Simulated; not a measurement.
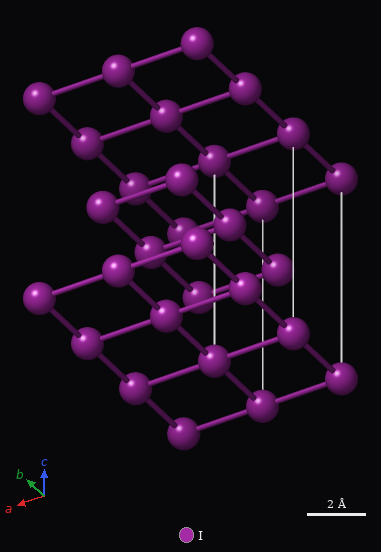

This is a symmetric starting cell of I. A ball-and-stick model of the conventional cell (2 times the calculation's cell), repeated 2 × 3 × 1 with one cell outlined, seen from a free direction. Lengths and directions refer to the drawn axes.

All numbers below come from DFT PBEsol, scalar-relativistic, plane waves, PAW. Settings: plane-wave cutoff 420 eV; k-point mesh 18 × 18 × 18; occupations gaussian; smearing width 0.1 eV; no spin polarisation.

Change: The cell is strained by −0.7 % along c and −2.2 % across it (volume −4.9 %), the atoms keeping their fractional coordinates. No relaxation follows. The starting cell wasn't computed here and needn't be at equilibrium, so the pressure needn't be due to the change alone.

Question: What does the calculation give for the changed structure?

Answer: Near-neighbour distances before and after: I–I 3.235 → 3.165 Å. The space group stays I4/mmm (No. 139). The pressure is 0.1 GPa (not all of it need come from the change, since the unchanged cell can be under pressure at this level too). The principal stresses (compression positive) are −0.6 GPa along c and 0.5 GPa across it. All forces vanish by symmetry.

Drawn alike, the variant:

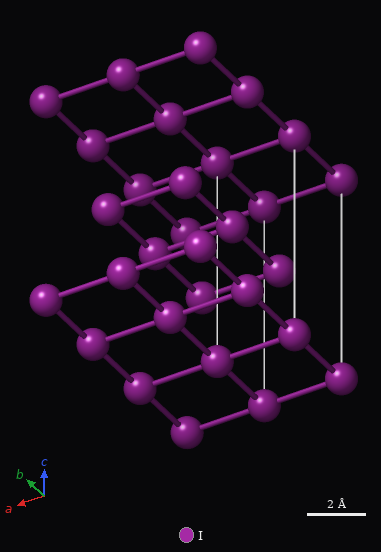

Limits of the set-up: an odd number of electrons was run without spin polarisation, which fails if the electron would localise.

Cost: the PBEsol single point behind this needed 33 s (wall time) on one thread (processor not recorded). Launch command: `dft run input.yaml --threads 1 --pin off --max-ram 1331MiB --backend cpu --events-out ev --progress --plain --runs-dir out`. The program was a development build.
